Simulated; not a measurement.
Geometry relaxation, with input and output: RuCl3 (part 1 of 3)

System: RuCl3 (P6₃/mcm, 8 atoms in the cell).
Method: DFT, PBE, plane waves, PAW, Ueff = 4 eV on Ru d, no spin polarisation.

The structure derives from an entry of the Crystallography Open Database.

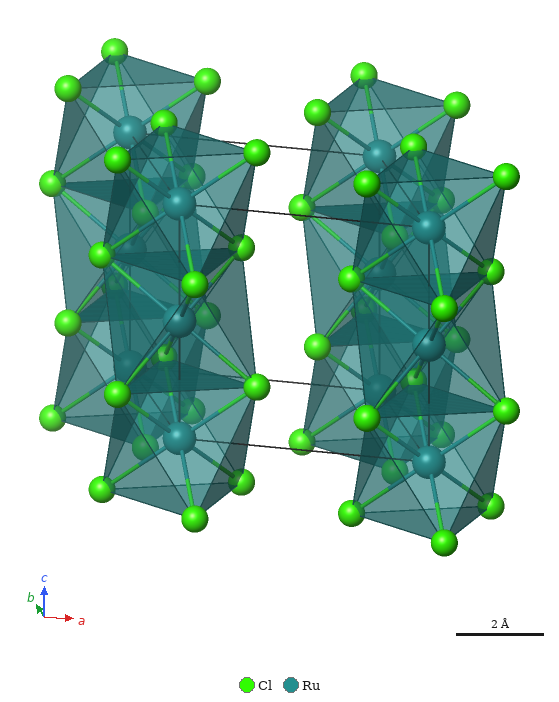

*The structure as given in the input (polyhedral view of the cell of the calculation, seen slightly off an axis; polyhedra are completed across the faces of the cell).*

Input:
```yaml
crystal:
  lattice:
    - [6.103417, 0.0, 0.0]
    - [-3.051709, 5.285719, 0.0]
    - [0.0, 0.0, 5.633081]
  atoms:
    - { symbol: Cl, position: [0.31, 0.0, 0.25] }
    - { symbol: Cl, position: [0.31, 0.31, 0.75] }
    - { symbol: Cl, position: [0.0, 0.31, 0.25] }
    - { symbol: Cl, position: [0.69, 0.0, 0.75] }
    - { symbol: Cl, position: [0.69, 0.69, 0.25] }
    - { symbol: Cl, position: [0.0, 0.69, 0.75] }
    - { symbol: Ru, position: [0.0, 0.0, 0.0] }
    - { symbol: Ru, position: [0.0, 0.0, 0.5] }
  symmetry: { tolerance: 0.0003 }
kpoints:
  mp_grid: { grid: [4, 4, 3], shift: [0, 0, 0] }
magnetization:
  spin_polarized: false
scf:
  occupations: { method: methfessel_paxton, width: 0.2446 }
hamiltonian:
  pseudopotentials: { kind: paw }
  xc: pbe
  hubbard: { sites: [{ species: Ru, l: d, u_eff: 4.0 }], double_counting: amf }
basis:
  ecutwfc: 420
output:
  forces: true
  stress: true
  eigenvalues: true
relax:
  max_steps: 40
  cell: {}
  f_tol: 0.005
  max_displacement: 0.05
```

Hardware: 1 thread of an x86-64 CPU, shared host.

Command:
```bash
dft run input.yaml --threads 1 --pin off --max-ram 2560MiB --backend cpu --events-out ev --progress --plain --runs-dir out
```

The program's output:
```
Warning: crystal.lattice misses the space group found at crystal.symmetry.tolerance 3.0e-4 in a digit that the deck types, which is why this is a warning: making the lattice exact moves one of its numbers by a whole unit of that number's last typed decimal, or more. The operation that it misses by the most changes a squared length by the fraction 1.68e-6. The run uses the lattice that is a stretch of the typed one, with no rotation, onto the one that keeps every operation to a double's rounding (on a very oblique basis the stretch itself rounds by more); the deck's lattice vector that moved farthest moved by 2.80e-6 Å. To run the lattice as typed, set crystal.symmetry.tolerance under 1.89e-7, the least fraction by which an operation that the lattice misses changes a squared length (the same key also sets how far an atom may lie from its image, so lowering it can lose operations that the atoms keep only within it), or set crystal.symmetry.detect: false (a key that needs symmetry detection or time reversal refuses this as the deck is read). crystal.lattice made exact, in Å and degrees: [[6.103419787511363, 2.886751346065349e-7, 0.0], [-3.051710143755681, 5.285716441607894, 0.0], [0.0, 0.0, 5.633081]]. Pasted over the deck's crystal.lattice, beside positions in fractional coordinates, it runs the same cell (given as lengths and angles, that cell in the form's own orientation, a rigid turn of the misfit's size from the one run here, for which a checkpoint.post_process_only pass over this run's state can be refused: where this run relaxes nothing, give such a pass this deck's own crystal.lattice, as typed; behind a relaxation, as crystal.lattice, the state's own cell, identity.cell in its checkpoint.json), and a matrix so pasted ends this notice, except on a very skew basis of the lattice, where the rounding of the pasted numbers themselves can read as a misfit: the cell is then moved again, and that move is told again. The lattice as run is in this notice's lattice.as_run_ang field (Run.prep()["deck_notices"] in Python, the deck_notice line of an events file, deck_notices of dft run --dry-run=json, or deck_notices in record.json in the deck's checkpoint.write directory).
Cl: projections on atomic orbitals take those of the free atom [Ne] 3s2 3p5, of charge +0.00 (hamiltonian.pseudopotentials.projection_atoms); the dataset's partial waves leave at most 2.1e-7 of an orbital's norm unspanned inside its sphere
Ru: projections on atomic orbitals take those of the free atom [Ar 3d10] 4s2 4p6 4d7 5s1, of charge +0.00 (hamiltonian.pseudopotentials.projection_atoms); the dataset's partial waves leave at most 8.1e-6 of an orbital's norm unspanned inside its sphere
Engine: dft, x86_64-unknown-linux-gnu
Pseudopotentials: kind: paw
Pseudopotential: Cl, paw, valence charge 7, recommended cutoff 420 eV (normal), Cl.paw
Pseudopotential: Ru, paw, valence charge 16, recommended cutoff 420 eV (normal), Ru.paw
Functional definition: PBE
  parameter kappa = 0.804
  parameter beta = 0.06672455060314922
  exchange = pbe_x(kappa = kappa, mu = beta*pi^2/3)
  correlation = pbe_c(beta = beta)
Crystal: 8 atoms, lattice volume = 181.729 Å³
Basis set: ecut = 420 eV, 3529 PW (Γ), exchange–correlation on 90×90×80 points (8 copies of the dense FFT grid, shifted against one another)
Bands: 45, of which v1, the nominal top of the filled ones, is band 37 counted from 1 (36 counted from 0)
Symmetry: 24 space group operations
Space group: P63/mcm (ITA 193), of the structure as read, at distance tolerance 1.7e-3 Å
k-points: 8 of 48
Non-local potential: Cl, projectors of the file, l = 0: 2, l = 1: 2, l = 2: 2
Non-local potential: Ru, projectors of the file, l = 0: 3, l = 1: 2, l = 2: 2, l = 3: 1
PAW form: soft (Blöchl's): semilocal exchange-correlation on the pseudo side does not see the compensation charge
PAW one-centre angular grid: Cl, 110 points (default); XC on 64 Gauss nodes
PAW one-centre angular grid: Ru, 590 points (default); XC on 64 Gauss nodes
Initial density: superposition of atomic densities (chi_scale 0.1, normalization cell, long waves of neutral atoms under a Hubbard term (reshape's long-wave potential 0.07 eV rms, cloud 2.48 Å wide))
Initial wavefunctions: pseudopotential atomic-orbital guess
Functional: x = pbe(κ = 0.804, μ = 0.2195149727645171), c = pbe(β = 0.06672455060314922)
SCF iter   1: F=—  HF=-18241.543326 eV  |F-HF|=—  |Δ(HF+E_count)|=         —  Δρ=7.14e-2  dr2=1.91e1  ethr=3.10e-3  ⟨swp⟩=7.4  Hψ=1482  notcnv=0
preconditioner: auto → LDOS  [metal: Δε(μ)=0.017 eV  Ē_g=9.291 eV  σ=0.245 eV  W_gap=0.06  n_scr=40 (ndim 8)  ℏωp=21.0 eV  f_vac=0.056  D(μ)=9.12/eV (n_scr^D=70)  β→1.0]
SCF iter   2: F=—  HF=-18240.323836 eV  |F-HF|=—  |Δ(HF+E_count)|=    1.22e0  S|Δr|=    0.00e0  Δρ=4.51e-2  dr2=1.74e0  ethr=3.10e-3  ⟨swp⟩=2.0  Hψ=596  notcnv=0  defer=24
SCF iter   3: F=—  HF=-18240.974849 eV  |F-HF|=—  |Δ(HF+E_count)|=   6.51e-1  S|Δr|=    0.00e0  Δρ=3.09e-2  dr2=5.46e-1  ethr=2.35e-3  ⟨swp⟩=2.0  Hψ=705  notcnv=0  defer=24
SCF iter   4: F=—  HF=-18240.949180 eV  |F-HF|=—  |Δ(HF+E_count)|=   2.57e-2  S|Δr|=    0.00e0  Δρ=7.92e-3  dr2=6.59e-2  ethr=7.38e-4  ⟨swp⟩=2.0  Hψ=727  notcnv=0  defer=24
SCF iter   5: F=—  HF=-18240.973890 eV  |F-HF|=—  |Δ(HF+E_count)|=   2.47e-2  S|Δr|=    0.00e0  Δρ=4.50e-3  dr2=2.42e-2  ethr=8.91e-5  ⟨swp⟩=2.0  Hψ=660  notcnv=0  defer=24
SCF iter   6: F=—  HF=-18240.973676 eV  |F-HF|=—  |Δ(HF+E_count)|=   2.14e-4  S|Δr|=    0.00e0  Δρ=2.05e-3  dr2=3.24e-3  ethr=3.27e-5  ⟨swp⟩=2.0  Hψ=531  notcnv=0  defer=24
SCF iter   7: F=—  HF=-18240.973188 eV  |F-HF|=—  |Δ(HF+E_count)|=   4.87e-4  S|Δr|=    0.00e0  Δρ=7.69e-4  dr2=7.48e-4  ethr=4.37e-6  ⟨swp⟩=2.0  Hψ=632  notcnv=0  defer=24
SCF iter   8: F=—  HF=-18240.973021 eV  |F-HF|=—  |Δ(HF+E_count)|=   1.67e-4  S|Δr|=    0.00e0  Δρ=1.38e-4  dr2=2.00e-5  ethr=1.01e-6  ⟨swp⟩=2.0  Hψ=527  notcnv=0  defer=24
SCF iter   9: F=—  HF=-18240.973065 eV  |F-HF|=—  |Δ(HF+E_count)|=   4.38e-5  S|Δr|=    0.00e0  Δρ=2.30e-5  dr2=5.35e-7  ethr=2.70e-8  ⟨swp⟩=2.2  Hψ=592  notcnv=0  defer=24
SCF iter  10: F=-18240.973065 eV  HF=-18240.973065 eV  |F-HF|=8.16e-9  |Δ(HF+E_count)|=   1.04e-7  S|Δr|=    0.00e0  Δρ=3.03e-6  dr2=1.47e-8  ethr=1.35e-10  ⟨swp⟩=13.5  Hψ=1766  notcnv=0
SCF 1 converged in 10 iterations: F = -18240.973065 eV  dr2 = 1.47e-8
  greatest PAW one-centre occupation: 0.997 electrons in one spin orbital (limit 2), on the Ru atom at site 7 (counted from 0), in its partial waves of l = 0
relax step   1: F+E_penalty+E_count = -18240.97306470 eV  Δ(F+E_penalty+E_count) = +0.000e0 eV  max|allowed force component| = 3.494e-1 eV/Å  Δτ_max = 0.0000 Å  P = +3.213 GPa  Ω = 181.729 Å³  (10 SCF iters, dr2 threshold 1.00e-7 eV, accepted)
Crystal: 8 atoms, lattice volume = 196.516 Å³
Basis set: ecut = 420 eV, 3859 PW (Γ), exchange–correlation on 90×90×80 points (8 copies of the dense FFT grid, shifted against one another)
Initial density: handed on by an earlier stage of this run
Initial wavefunctions: those handed on with the density
iter 1 solved again at ethr=6.74e-5 eV; its pass at ethr=3.10e-3 eV (dr2=4.99e-2 eV) is discarded
SCF iter   1: F=—  HF=-18241.148099 eV  |F-HF|=—  |Δ(HF+E_count)|=         —  Δρ=5.98e-3  dr2=4.99e-2  ethr=6.74e-5  ⟨swp⟩=1.0  Hψ=1899  notcnv=0
preconditioner: auto → Resta (q_TF=auto, 2.318 Å⁻¹)  ε∞=5.4  [insulator: Δε(μ)=0.354 eV  Ē_g=9.611 eV  σ=0.245 eV  W_gap=0.92  n_scr=46 (ndim 8)  ℏωp=20.2 eV  f_vac=0.157  D(μ)=0.38/eV (n_scr^D=0)  ε∞_Penn≈5.4]
SCF iter   2: F=—  HF=-18241.144472 eV  |F-HF|=—  |Δ(HF+E_count)|=   3.63e-3  S|Δr|=    0.00e0  Δρ=3.39e-3  dr2=1.30e-2  ethr=6.74e-5  ⟨swp⟩=1.1  Hψ=361  notcnv=0
SCF iter   3: F=—  HF=-18241.144748 eV  |F-HF|=—  |Δ(HF+E_count)|=   2.76e-4  S|Δr|=    0.00e0  Δρ=1.16e-3  dr2=5.26e-3  ethr=1.76e-5  ⟨swp⟩=2.0  Hψ=524  notcnv=0
SCF iter   4: F=—  HF=-18241.144206 eV  |F-HF|=—  |Δ(HF+E_count)|=   5.42e-4  S|Δr|=    0.00e0  Δρ=3.42e-4  dr2=2.60e-4  ethr=7.11e-6  ⟨swp⟩=2.4  Hψ=503  notcnv=0
SCF iter   5: F=—  HF=-18241.144457 eV  |F-HF|=—  |Δ(HF+E_count)|=   2.51e-4  S|Δr|=    0.00e0  Δρ=9.22e-5  dr2=1.68e-5  ethr=3.52e-7  ⟨swp⟩=2.0  Hψ=656  notcnv=0
SCF iter   6: F=-18241.144485 eV  HF=-18241.144484 eV  |F-HF|=1.71e-6  |Δ(HF+E_count)|=   2.69e-5  S|Δr|=    0.00e0  Δρ=1.29e-5  dr2=4.57e-7  ethr=1.08e-9  ⟨swp⟩=6.1  Hψ=1740  notcnv=0
SCF 2 converged in 6 iterations: F = -18241.144485 eV  dr2 = 4.57e-7
[... from here on the iterations of each SCF are left out, up to the last one ...]
relax step   2: F+E_penalty+E_count = -18241.14448532 eV  Δ(F+E_penalty+E_count) = -1.714e-1 eV  max|allowed force component| = 4.706e-2 eV/Å  Δτ_max = 0.0489 Å  P = +0.917 GPa  Ω = 196.516 Å³  energy of the carried Pulay correction = -1.737e-3 eV  (6 SCF iters, dr2 threshold 8.00e-7 eV, accepted)
Crystal: 8 atoms, lattice volume = 208.070 Å³
Basis set: ecut = 420 eV, 4099 PW (Γ), exchange–correlation on 90×90×80 points (8 copies of the dense FFT grid, shifted against one another)
preconditioner: auto → Resta (q_TF=auto, 2.296 Å⁻¹)  ε∞=5.2  [insulator: Δε(μ)=0.419 eV  Ē_g=9.557 eV  σ=0.245 eV  W_gap=0.88  n_scr=46 (ndim 8)  ℏωp=19.6 eV  f_vac=0.208  D(μ)=0.79/eV (n_scr^D=0)  ε∞_Penn≈5.2]
SCF 3 converged in 7 iterations: F = -18241.199190 eV  dr2 = 1.03e-7
relax step   3: F+E_penalty+E_count = -18241.19919035 eV  Δ(F+E_penalty+E_count) = -5.471e-2 eV  max|allowed force component| = 2.608e-2 eV/Å  Δτ_max = 0.0491 Å  P = +0.458 GPa  Ω = 208.070 Å³  energy of the carried Pulay correction = -3.003e-3 eV  (7 SCF iters, dr2 threshold 8.00e-7 eV, accepted)
Crystal: 8 atoms, lattice volume = 218.297 Å³
Basis set: ecut = 420 eV, 4291 PW (Γ), exchange–correlation on 90×90×80 points (8 copies of the dense FFT grid, shifted against one another)
preconditioner: auto → Resta (q_TF=auto, 2.278 Å⁻¹)  ε∞=5.0  [insulator: Δε(μ)=0.461 eV  Ē_g=9.523 eV  σ=0.245 eV  W_gap=0.86  n_scr=46 (ndim 8)  ℏωp=19.1 eV  f_vac=0.248  D(μ)=1.13/eV (n_scr^D=0)  ε∞_Penn≈5.0]
SCF 4 converged in 6 iterations: F = -18241.215109 eV  dr2 = 3.32e-7
relax step   4: F+E_penalty+E_count = -18241.21510885 eV  Δ(F+E_penalty+E_count) = -1.592e-2 eV  max|allowed force component| = 3.406e-2 eV/Å  Δτ_max = 0.0417 Å  P = +0.156 GPa  Ω = 218.297 Å³  energy of the carried Pulay correction = -4.063e-3 eV  (6 SCF iters, dr2 threshold 8.00e-7 eV, accepted)
Crystal: 8 atoms, lattice volume = 220.568 Å³
Basis set: ecut = 420 eV, 4315 PW (Γ), exchange–correlation on 90×90×80 points (8 copies of the dense FFT grid, shifted against one another)
preconditioner: auto → Resta (q_TF=auto, 2.274 Å⁻¹)  ε∞=5.0  [insulator: Δε(μ)=0.476 eV  Ē_g=9.499 eV  σ=0.245 eV  W_gap=0.85  n_scr=46 (ndim 8)  ℏωp=19.0 eV  f_vac=0.248  D(μ)=1.29/eV (n_scr^D=0)  ε∞_Penn≈5.0]
SCF 5 converged in 6 iterations: F = -18241.215550 eV  dr2 = 1.47e-8
relax step   5: F+E_penalty+E_count = -18241.21554969 eV  Δ(F+E_penalty+E_count) = -4.408e-4 eV  max|allowed force component| = 3.739e-2 eV/Å  Δτ_max = 0.0046 Å  P = -0.136 GPa  Ω = 220.568 Å³  energy of the carried Pulay correction = -4.292e-3 eV  (6 SCF iters, dr2 threshold 1.28e-7 eV, accepted)
Crystal: 8 atoms, lattice volume = 220.547 Å³
preconditioner: auto → Resta (q_TF=auto, 2.274 Å⁻¹)  ε∞=5.0  [insulator: Δε(μ)=0.476 eV  Ē_g=9.513 eV  σ=0.245 eV  W_gap=0.85  n_scr=46 (ndim 8)  ℏωp=19.0 eV  f_vac=0.248  D(μ)=1.27/eV (n_scr^D=0)  ε∞_Penn≈5.0]
SCF 6 converged in 4 iterations: F = -18241.215849 eV  dr2 = 6.91e-8
relax step   6: F+E_penalty+E_count = -18241.21584880 eV  Δ(F+E_penalty+E_count) = -2.991e-4 eV  max|allowed force component| = 1.873e-4 eV/Å  Δτ_max = 0.0022 Å  P = -0.002 GPa  Ω = 220.547 Å³  energy of the carried Pulay correction = -4.290e-3 eV  (4 SCF iters, dr2 threshold 8.74e-8 eV, accepted)
Basis set: ecut = 420 eV, 4315 PW (Γ), exchange–correlation on 96×96×80 points (8 copies of the dense FFT grid, shifted against one another)
Initial wavefunctions: pseudopotential atomic-orbital guess (no wavefunctions were taken with the density)
preconditioner: auto → Resta (q_TF=auto, 2.274 Å⁻¹)  ε∞=5.0  [insulator: Δε(μ)=0.476 eV  Ē_g=9.512 eV  σ=0.245 eV  W_gap=0.85  n_scr=46 (ndim 8)  ℏωp=19.0 eV  f_vac=0.245  D(μ)=1.27/eV (n_scr^D=0)  ε∞_Penn≈5.0]
SCF 7 converged in 7 iterations: F = -18241.234934 eV  dr2 = 2.10e-11
```

Run time: the run behind this (8 atoms in its input) needed 94 s of wall time on one thread (processor not recorded). The program was a development build.
